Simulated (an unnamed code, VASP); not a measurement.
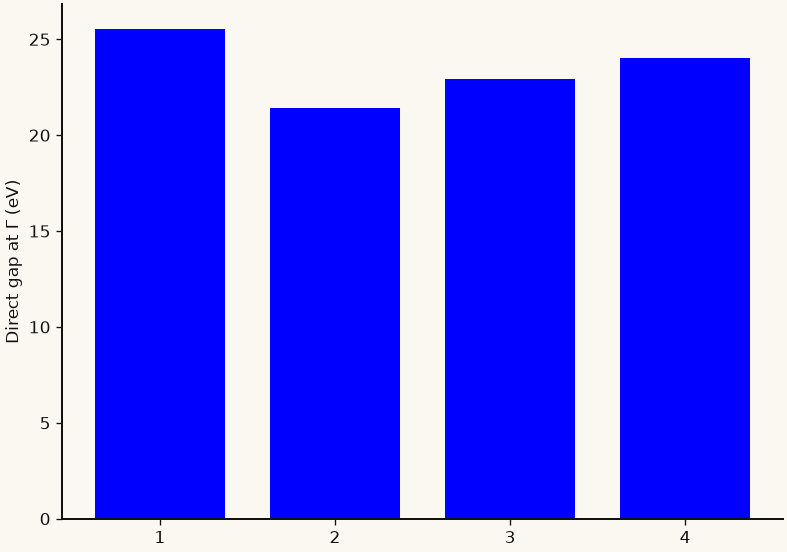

Direct gap at Γ, by several methods on one cell of rocksalt LiH, space group Fm-3m, 2 atoms in the primitive cell, volume scaled by a factor 0.96; cubic a = 4.018 Å. All runs are without spin-orbit coupling and carry no moments. The smallest gap is indirect or lies off these points.

Question: Which column is which method? They are PBE, B3LYP, r2SCAN0 and r2SCAN.

Answer: 1 is r2SCAN0; 2 is PBE; 3 is r2SCAN; 4 is B3LYP.

| method | program | Γ (eV) |
| --- | --- | --- |
| PBE | unnamed code | 21.41 |
| r2SCAN | unnamed code | 22.91 |
| B3LYP | VASP | 24.04 |
| r2SCAN0 | unnamed code | 25.54 |

Settings. PBE: unnamed-code PAW, 11×11×11 k mesh, 420 eV cutoff, Fermi-Dirac smearing of 0.05 eV (unnamed code). r2SCAN: unnamed-code PAW, 11×11×11 k mesh, 500 eV cutoff, Fermi-Dirac smearing of 0.05 eV (unnamed code). B3LYP: B3LYP with D4 dispersion, VASP PAW PBE potentials, release 54 (Li_sv, H), 6×6×6 k mesh, 520 eV cutoff, tetrahedron occupations (VASP). r2SCAN0: JTH PAW, 7×7×7 k mesh in the self-consistent step, 1170 eV cutoff, Gaussian smearing of 0.02 eV (unnamed code).

These are four of the 8 methods that were run on this cell. The runs come from different programs and meshes, which adds differences of its own. r2SCAN, B3LYP and r2SCAN0: the PAW data sets were made with another functional. LDA, GGA and most meta-GGA functionals understate gaps. B3LYP: the k mesh is coarse, so the values aren't converged, least of all with exact exchange. Over all k points computed the smallest gap is 3.19 eV in PBE, 3.83 eV in r2SCAN, 4.80 eV in B3LYP and 5.65 eV in r2SCAN0, and such a mesh can miss a smaller one.

Wall times: r2SCAN single point in the unnamed code, 0.43 s on 2 threads; PBE single point in the unnamed code, 0.84 s on one thread. Between them, the runs used 1 to 2 threads of various Arm Neoverse and Intel Xeon processors. The times give a sense of scale, and aren't a controlled comparison. The hosts were shared, and the unnamed code was a development build.
